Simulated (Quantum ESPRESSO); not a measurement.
# Al (P6_3/mmc) in Quantum ESPRESSO: equation of state

Aim: energy against volume of Al in PBEsol, for its equilibrium volume and stiffness.

All numbers are computed with Quantum ESPRESSO 7.5; they aren't measurements. Logs are shortened: lines on timing, memory, paths and dates and some standing lists are left out, and cuts for length are marked.

## Step 1: The structure

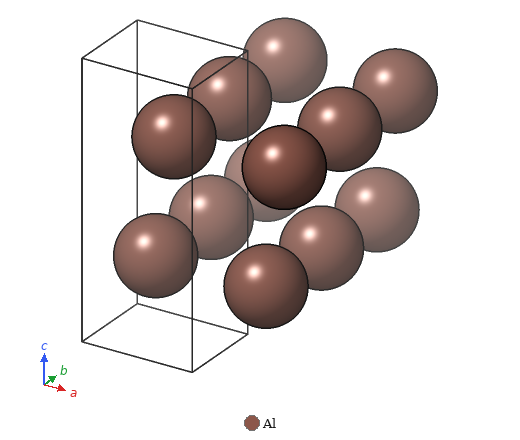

The structure, seen slightly off an axis (aluminium brown).

This isn't the form of Al at room conditions, which is fcc.

## Step 2: Single point, PBEsol, 15.67 Å³/atom

The input, pw.in:

```
&CONTROL
  calculation = 'scf'
  prefix = 'pwscf'
  outdir = './tmp'
  pseudo_dir = './pseudo'
  tprnfor = .true.
  tstress = .true.
  disk_io = 'nowf'
/
&SYSTEM
  ibrav = 0
  nat = 2
  ntyp = 1
  ecutwfc = 45
  ecutrho = 360
  nbnd = 8
  occupations = 'smearing'
  smearing = 'fd'
  degauss = 0.00367493
/
&ELECTRONS
  conv_thr = 4d-10
  electron_maxstep = 120
  mixing_beta = 0.5
/
ATOMIC_SPECIES
Al    26.9815 al_pbesol_v1.uspp.F.UPF
CELL_PARAMETERS angstrom
   2.7550421937    0.0000000000    0.0000000000
  -1.3775210968    2.3859365282    0.0000000000
   0.0000000000    0.0000000000    4.7674986532
ATOMIC_POSITIONS crystal
Al     0.3333333333    0.6666666667    0.2500000000
Al     0.6666666667    0.3333333333    0.7500000000
K_POINTS automatic
11 11 6 0 0 0
```

Potentials or basis: GBRV 1.5 PBEsol.

Command:

```sh
OMP_NUM_THREADS=1 mpirun -n 2 pw.x -nk 2 -in pw.in > pw.out
```

pw.out:

```text
This program is part of the open-source Quantum ESPRESSO suite
     for quantum simulation of materials; please cite
         "P. Giannozzi et al., J. Phys.:Condens. Matter 21 395502 (2009);
         "P. Giannozzi et al., J. Phys.:Condens. Matter 29 465901 (2017);
         "P. Giannozzi et al., J. Chem. Phys. 152 154105 (2020);
     in publications or presentations arising from this work. More details at

     Message from routine setup:
     using ibrav=0 with symmetry is DISCOURAGED, use correct ibrav instead

     K-points division:     npool     =       2
     Subspace diagonalization in iterative solution of the eigenvalue problem:
     a serial algorithm will be used

     G-vector sticks info
     --------------------
     sticks:   dense  smooth     PW     G-vecs:    dense   smooth      PW
     Sum         673     337    109                24535     8583    1581

     Using Slab Decomposition

     bravais-lattice index     =            0
     lattice parameter (alat)  =       5.2063  a.u.
     unit-cell volume          =     211.4824 (a.u.)^3
     number of atoms/cell      =            2
     number of atomic types    =            1
     number of electrons       =         6.00
     number of Kohn-Sham states=            8
     kinetic-energy cutoff     =      45.0000  Ry
     charge density cutoff     =     360.0000  Ry
     scf convergence threshold =      4.0E-10
     mixing beta               =       0.5000
     number of iterations used =            8  plain     mixing
     Exchange-correlation= SLA  PW   PSX  PSC
                           (   1   4  10   8   0   0   0)

     celldm(1)=   5.206275  celldm(2)=   0.000000  celldm(3)=   0.000000
     celldm(4)=   0.000000  celldm(5)=   0.000000  celldm(6)=   0.000000

     crystal axes: (cart. coord. in units of alat)
               a(1) = (   1.000000   0.000000   0.000000 )
               a(2) = (  -0.500000   0.866025   0.000000 )
               a(3) = (   0.000000   0.000000   1.730463 )

     reciprocal axes: (cart. coord. in units 2 pi/alat)
               b(1) = (  1.000000  0.577350 -0.000000 )
               b(2) = (  0.000000  1.154701  0.000000 )
               b(3) = (  0.000000 -0.000000  0.577880 )

     PseudoPot. # 1 for Al read from file:
     al_pbesol_v1.uspp.F.UPF
     Pseudo is Ultrasoft + core correction, Zval =  3.0
     Generated by new atomic code, or converted to UPF format
     Using radial grid of  893 points,  3 beta functions with:
                l(1) =   0
                l(2) =   1
                l(3) =   2
     Q(r) pseudized with  8 coefficients,  rinner =    0.900   0.900   0.900
                                                       0.900   0.900

     atomic species   valence    mass     pseudopotential
     Al                3.00    26.98150     Al( 1.00)

     24 Sym. Ops., with inversion, found (12 have fractional translation)

   Cartesian axes

     site n.     atom                  positions (alat units)
         1        Al     tau(   1) = (  -0.0000000   0.5773503   0.4326158  )
         2        Al     tau(   2) = (   0.5000000   0.2886751   1.2978473  )

     number of k points=    64  Fermi-Dirac smearing, width (Ry)=  0.0037
                       cart. coord. in units 2pi/alat
        k(    1) = (   0.0000000   0.0000000   0.0000000), wk =   0.0027548
        k(    2) = (   0.0000000   0.0000000   0.0963133), wk =   0.0055096
        k(    3) = (   0.0000000   0.0000000   0.1926267), wk =   0.0055096
        k(    4) = (   0.0000000   0.0000000  -0.2889400), wk =   0.0027548
        k(    5) = (   0.0000000   0.1049728   0.0000000), wk =   0.0165289
        k(    6) = (   0.0000000   0.1049728   0.0963133), wk =   0.0330579
[... 56 lines left out ...]
        k(   63) = (   0.2727273   0.5773503   0.1926267), wk =   0.0330579
        k(   64) = (   0.2727273   0.5773503  -0.2889400), wk =   0.0165289

     Dense  grid:    24535 G-vectors     FFT dimensions: (  32,  32,  60)

     Smooth grid:     8583 G-vectors     FFT dimensions: (  24,  24,  40)

     Initial potential from superposition of free atoms

     starting charge       5.9953, renormalised to       6.0000
     Starting wfcs are    8 randomized atomic wfcs

     Self-consistent Calculation

     iteration #  1     ecut=    45.00 Ry     beta= 0.50
     Davidson diagonalization with overlap
     ethr =  1.00E-02,  avg # of iterations =  4.6

     Threshold (ethr) on eigenvalues was too large:
     Diagonalizing with lowered threshold

     Davidson diagonalization with overlap
     ethr =  1.92E-04,  avg # of iterations =  3.1

     total energy              =     -13.32383985 Ry
     estimated scf accuracy    <       0.01173258 Ry

     iteration #  2     ecut=    45.00 Ry     beta= 0.50
     Davidson diagonalization with overlap
     ethr =  1.96E-04,  avg # of iterations =  1.0

     total energy              =     -13.32297993 Ry
     estimated scf accuracy    <       0.00242281 Ry

     iteration #  3     ecut=    45.00 Ry     beta= 0.50
     Davidson diagonalization with overlap
     ethr =  4.04E-05,  avg # of iterations =  1.2

     total energy              =     -13.32308462 Ry
     estimated scf accuracy    <       0.00000409 Ry

     iteration #  4     ecut=    45.00 Ry     beta= 0.50
     Davidson diagonalization with overlap
     ethr =  6.81E-08,  avg # of iterations =  3.5

     total energy              =     -13.32308897 Ry
     estimated scf accuracy    <       0.00000013 Ry

     iteration #  5     ecut=    45.00 Ry     beta= 0.50
     Davidson diagonalization with overlap
     ethr =  2.22E-09,  avg # of iterations =  2.0

     total energy              =     -13.32308898 Ry
     estimated scf accuracy    <       0.00000004 Ry

     iteration #  6     ecut=    45.00 Ry     beta= 0.50
     Davidson diagonalization with overlap
     ethr =  6.00E-10,  avg # of iterations =  1.0

     End of self-consistent calculation

          k = 0.0000 0.0000 0.0000 (  1099 PWs)   bands (ev):

    -3.1459   3.2198   3.2561  19.8237  20.2621  20.2621  20.3776  20.3776

          k = 0.0000 0.0000 0.0963 (  1093 PWs)   bands (ev):

    -2.9651   1.3142   5.4810  17.1806  20.3927  20.3927  20.5213  20.5213

          k = 0.0000 0.0000 0.1926 (  1105 PWs)   bands (ev):

    -2.4240  -0.2772   8.0276  13.9364  20.7698  20.7698  20.9229  20.9229

          k = 0.0000 0.0000-0.2889 (  1088 PWs)   bands (ev):

    -1.5261  -1.5261  10.8574  10.8574  21.2151  21.2152  21.2152  21.2152

          k = 0.0000 0.1050 0.0000 (  1099 PWs)   bands (ev):

    -2.9312   3.4277   3.4583  17.0318  18.5331  19.4473  20.8058  21.3749

          k = 0.0000 0.1050 0.0963 (  1092 PWs)   bands (ev):

    -2.7507   1.5225   5.6816  16.8829  17.7304  18.6810  19.9964  21.3356

          k = 0.0000 0.1050 0.1926 (  1093 PWs)   bands (ev):

    -2.2103  -0.0665   8.2218  14.0900  17.7639  19.1236  19.3751  20.8624

          k = 0.0000 0.1050-0.2889 (  1088 PWs)   bands (ev):

    -1.3136  -1.3136  11.0405  11.0405  18.4681  18.4681  19.8564  19.8564

          k = 0.0000 0.2099 0.0000 (  1081 PWs)   bands (ev):

    -2.2889   4.0448   4.0644  13.4950  17.1016  17.9204  19.3385  19.3988

          k = 0.0000 0.2099 0.0963 (  1087 PWs)   bands (ev):

    -2.1091   2.1448   6.2777  13.6410  17.2434  17.2522  17.6851  19.5100

          k = 0.0000 0.2099 0.1926 (  1087 PWs)   bands (ev):

    -1.5709   0.5635   8.7929  13.8866  14.9154  16.0788  17.7039  19.5058

          k = 0.0000 0.2099-0.2889 (  1088 PWs)   bands (ev):

    -0.6780  -0.6780  11.5552  11.5552  15.0343  15.0343  18.4560  18.4560

          k = 0.0000 0.3149 0.0000 (  1072 PWs)   bands (ev):

    -1.2247   5.0413   5.0729  10.2117  15.5358  16.0278  16.1226  17.8945

          k = 0.0000 0.3149 0.0963 (  1082 PWs)   bands (ev):

    -1.0461   3.1715   7.2335  10.3898  14.1747  16.1794  17.1550  18.1598

          k = 0.0000 0.3149 0.1926 (  1086 PWs)   bands (ev):

    -0.5118   1.6055   9.5954  10.9630  12.7829  15.6098  16.6342  18.4525

          k = 0.0000 0.3149-0.2889 (  1082 PWs)   bands (ev):

     0.3743   0.3743  11.3228  11.3228  12.9321  12.9321  17.3922  17.3922

          k = 0.0000 0.4199 0.0000 (  1074 PWs)   bands (ev):

     0.2518   6.1007   6.4790   7.5683  12.9763  13.1581  15.3122  17.0141

          k = 0.0000 0.4199 0.0963 (  1072 PWs)   bands (ev):

     0.4282   4.5613   7.2000   8.8291  11.3494  15.0064  15.4641  17.1539

          k = 0.0000 0.4199 0.1926 (  1070 PWs)   bands (ev):

     0.9561   3.0405   7.7547   9.6897  11.3921  15.9200  16.3261  17.2079

          k = 0.0000 0.4199-0.2889 (  1076 PWs)   bands (ev):

     1.8304   1.8304   8.5948   8.5948  13.9742  13.9742  16.6802  16.6802

          k = 0.0000 0.5249 0.0000 (  1070 PWs)   bands (ev):

     2.1232   4.3442   8.2503   8.4181  10.6003  10.6397  14.9545  16.5808

          k = 0.0000 0.5249 0.0963 (  1073 PWs)   bands (ev):

     2.2956   4.4830   6.5703   8.6471  10.6317  12.6578  15.1065  16.7257

          k = 0.0000 0.5249 0.1926 (  1068 PWs)   bands (ev):

     2.8086   4.5651   5.4805   7.2013  12.9671  14.8986  15.5628  16.9903

          k = 0.0000 0.5249-0.2889 (  1078 PWs)   bands (ev):

     3.6404   3.6404   6.0561   6.0561  15.4335  15.4335  16.3236  16.3236

          k = 0.0909 0.1575 0.0000 (  1085 PWs)   bands (ev):

    -2.5027   3.8403   3.8624  15.2552  15.4975  20.2310  20.3846  20.7042

          k = 0.0909 0.1575 0.0963 (  1082 PWs)   bands (ev):

    -2.3227   1.9379   6.0802  15.3450  15.6435  17.8654  19.3868  19.4269

          k = 0.0909 0.1575 0.1926 (  1096 PWs)   bands (ev):

    -1.7837   0.3538   8.6053  14.3126  16.0566  16.1279  18.1200  18.1600

          k = 0.0909 0.1575-0.2889 (  1094 PWs)   bands (ev):
[... 73 lines left out ...]
    -0.4121   3.7810   7.7924  10.7437  11.1252  14.8806  15.0319  18.4508

          k = 0.1818 0.3149 0.1926 (  1075 PWs)   bands (ev):

     0.1197   2.2257  10.0887  11.1801  11.5969  13.4085  13.8161  16.6404

          k = 0.1818 0.3149-0.2889 (  1070 PWs)   bands (ev):

     1.0014   1.0014  11.7215  11.7215  12.0441  12.0441  14.1833  14.1833

          k = 0.1818 0.4199 0.0000 (  1086 PWs)   bands (ev):

     0.8797   6.6550   7.0801   8.0836  10.0112  13.6749  13.9777  16.1541

          k = 0.1818 0.4199 0.0963 (  1077 PWs)   bands (ev):

     1.0552   5.1540   7.7937   9.1898  10.1896  12.2487  14.1384  16.1543

          k = 0.1818 0.4199 0.1926 (  1076 PWs)   bands (ev):

     1.5801   3.6496   8.3330  10.0090  10.6309  12.0326  13.1215  17.5794

          k = 0.1818 0.4199-0.2889 (  1072 PWs)   bands (ev):

     2.4488   2.4488   9.1309   9.1309  11.4184  11.4184  15.0118  15.0118

          k = 0.1818 0.5249 0.0000 (  1077 PWs)   bands (ev):

     2.7416   4.9493   8.6035   8.8453   9.6346  11.1777  11.9068  15.6914

          k = 0.1818 0.5249 0.0963 (  1071 PWs)   bands (ev):

     2.9126   5.0848   7.1237   9.0088   9.7675  11.4936  13.2677  14.3075

          k = 0.1818 0.5249 0.1926 (  1066 PWs)   bands (ev):

     3.4212   5.1546   6.0805   7.7465  10.2490  12.0705  14.0737  16.0007

          k = 0.1818 0.5249-0.2889 (  1074 PWs)   bands (ev):

     4.2439   4.2439   6.6430   6.6430  11.0568  11.0568  16.5430  16.5430

          k = 0.2727 0.4724 0.0000 (  1088 PWs)   bands (ev):

     2.5374   6.7147   6.9946   8.6656   9.1865  12.6708  13.0621  13.7922

          k = 0.2727 0.4724 0.0963 (  1071 PWs)   bands (ev):

     2.7095   6.3767   7.1540   7.7085  10.4497  11.4475  12.1446  15.5396

          k = 0.2727 0.4724 0.1926 (  1070 PWs)   bands (ev):

     3.2228   5.1990   7.6140   7.8588   9.7698  10.0460  13.8139  17.5903

          k = 0.2727 0.4724-0.2889 (  1072 PWs)   bands (ev):

     4.0657   4.0657   8.1635   8.1635   9.1661   9.1661  16.3938  16.3938

          k = 0.2727 0.5774 0.0000 (  1090 PWs)   bands (ev):

     4.5649   4.5697   6.7222  10.2128  10.3108  10.9945  11.8646  13.2265

          k = 0.2727 0.5774 0.0963 (  1080 PWs)   bands (ev):

     4.7250   4.7323   6.8298   8.8579   9.1981  11.0057  13.3354  13.3700

          k = 0.2727 0.5774 0.1926 (  1069 PWs)   bands (ev):

     5.1814   5.2003   6.8827   7.4212   8.2488   9.7053  15.6199  15.6397

          k = 0.2727 0.5774-0.2889 (  1074 PWs)   bands (ev):

     5.6645   5.6645   6.5341   6.5341   8.6426   8.6426  17.7163  17.7163

     the Fermi energy is     8.4185 ev

!    total energy              =     -13.32308899 Ry
     estimated scf accuracy    <          3.4E-10 Ry
     smearing contrib. (-TS)   =      -0.00030383 Ry
     internal energy E=F+TS    =     -13.32278516 Ry

     The total energy is F=E-TS. E is the sum of the following terms:
     one-electron contribution =       6.21159212 Ry
     hartree contribution      =       0.01807142 Ry
     xc contribution           =      -8.56393081 Ry
     ewald contribution        =     -10.98851788 Ry

     convergence has been achieved in   6 iterations

     Forces acting on atoms (cartesian axes, Ry/au):

     atom    1 type  1   force =     0.00000000    0.00000000    0.00000000
     atom    2 type  1   force =     0.00000000    0.00000000    0.00000000

     Total force =     0.000000     Total SCF correction =     0.000000

     Computing stress (Cartesian axis) and pressure

          total   stress  (Ry/bohr**3)                   (kbar)     P=       38.47
   0.00040538  -0.00000000   0.00000000           59.63       -0.00        0.00
  -0.00000000   0.00040538  -0.00000000           -0.00       59.63       -0.00
   0.00000000   0.00000000  -0.00002622            0.00        0.00       -3.86

=------------------------------------------------------------------------------=
   JOB DONE.
=------------------------------------------------------------------------------=
```

It took 4.3 s on 2 MPI ranks of Arm Neoverse V1, shared host; peak memory 0.12 GiB.

Results:

```
Free energy            : -181.2699 eV
Pressure               : 3.8 GPa
Band gap on the k mesh : none (metal or under the smearing width)
```

## Step 3: Single point, PBEsol, 16.00 Å³/atom

pw.in, as its differences from that of step 2:

```diff
@@ -28,5 +28,5 @@
 CELL_PARAMETERS angstrom
-   2.7550421937    0.0000000000    0.0000000000
-  -1.3775210968    2.3859365282    0.0000000000
-   0.0000000000    0.0000000000    4.7674986532
+   2.7744445386    0.0000000000    0.0000000000
+  -1.3872222692    2.4027394518    0.0000000000
+   0.0000000000    0.0000000000    4.8010736936
 ATOMIC_POSITIONS crystal
```

Potentials or basis: GBRV 1.5 PBEsol.

Command:

```sh
OMP_NUM_THREADS=1 mpirun -n 2 pw.x -nk 2 -in pw.in > pw.out
```

Run time: 4.3 s. Hardware: 2 MPI ranks of Arm Neoverse V1, shared host; peak memory 0.12 GiB.

The run converged. Its results:

* Free energy: -181.2818 eV
* Pressure: 1.9 GPa
* Band gap on the k mesh: none (metal or under the smearing width)

## Step 4: Single point, PBEsol, 16.34 Å³/atom

pw.in, as its differences from that of step 3:

```diff
@@ -28,5 +28,5 @@
 CELL_PARAMETERS angstrom
-   2.7744445386    0.0000000000    0.0000000000
-  -1.3872222692    2.4027394518    0.0000000000
-   0.0000000000    0.0000000000    4.8010736936
+   2.7935792435    0.0000000000    0.0000000000
+  -1.3967896217    2.4193105923    0.0000000000
+   0.0000000000    0.0000000000    4.8341855930
 ATOMIC_POSITIONS crystal
```

Command:

```sh
OMP_NUM_THREADS=1 mpirun -n 2 pw.x -nk 2 -in pw.in > pw.out
```

Wall time 4.3 s (2 MPI ranks of Arm Neoverse V1, shared host); peak memory 0.12 GiB.

It converged, with:

```yaml
Free_energy: -181.2861 eV
Pressure: 0.2 GPa
Band_gap_on_the_k_mesh: none (metal or under the smearing width)
```

## Step 5: Single point, PBEsol, 16.67 Å³/atom

pw.in, as its differences from that of step 4:

```diff
@@ -28,5 +28,5 @@
 CELL_PARAMETERS angstrom
-   2.7935792435    0.0000000000    0.0000000000
-  -1.3967896217    2.4193105923    0.0000000000
-   0.0000000000    0.0000000000    4.8341855930
+   2.8124553515    0.0000000000    0.0000000000
+  -1.4062276757    2.4356577814    0.0000000000
+   0.0000000000    0.0000000000    4.8668500000
 ATOMIC_POSITIONS crystal
```

Command:

```sh
OMP_NUM_THREADS=1 mpirun -n 2 pw.x -nk 2 -in pw.in > pw.out
```

It took 4.8 s on 2 MPI ranks of Arm Neoverse V1, shared host; peak memory 0.14 GiB.

Results (log left out):

* Free energy: -181.2835 eV
* Pressure: -1.4 GPa
* Band gap on the k mesh: none (metal or under the smearing width)

## Step 6: Single point, PBEsol, 17.00 Å³/atom

pw.in, as its differences from that of step 5:

```diff
@@ -28,5 +28,5 @@
 CELL_PARAMETERS angstrom
-   2.8124553515    0.0000000000    0.0000000000
-  -1.4062276757    2.4356577814    0.0000000000
-   0.0000000000    0.0000000000    4.8668500000
+   2.8310814264    0.0000000000    0.0000000000
+  -1.4155407132    2.4517884355    0.0000000000
+   0.0000000000    0.0000000000    4.8990817340
 ATOMIC_POSITIONS crystal
```

Potentials or basis: GBRV 1.5 PBEsol.

Command:

```sh
OMP_NUM_THREADS=1 mpirun -n 2 pw.x -nk 2 -in pw.in > pw.out
```

Run time: 4.8 s. Hardware: 2 MPI ranks of Arm Neoverse V1, shared host; peak memory 0.14 GiB.

It converged, with:

| Property | Result |
| --- | --- |
| Free energy | -181.2747 eV |
| Pressure | -2.8 GPa |
| Band gap on the k mesh | none (metal or under the smearing width) |

## Step 7: Single point, PBEsol, 17.34 Å³/atom

pw.in, as its differences from that of step 6:

```diff
@@ -28,5 +28,5 @@
 CELL_PARAMETERS angstrom
-   2.8310814264    0.0000000000    0.0000000000
-  -1.4155407132    2.4517884355    0.0000000000
-   0.0000000000    0.0000000000    4.8990817340
+   2.8494655872    0.0000000000    0.0000000000
+  -1.4247327935    2.4677095857    0.0000000000
+   0.0000000000    0.0000000000    4.9308948445
 ATOMIC_POSITIONS crystal
```

Command:

```sh
OMP_NUM_THREADS=1 mpirun -n 2 pw.x -nk 2 -in pw.in > pw.out
```

Wall time 4.9 s (2 MPI ranks of Arm Neoverse V1, shared host); peak memory 0.14 GiB.

It converged, with:

* Free energy: -181.2605 eV
* Pressure: -4.0 GPa
* Band gap on the k mesh: none (metal or under the smearing width)

(Continued in part 2 of 2.)
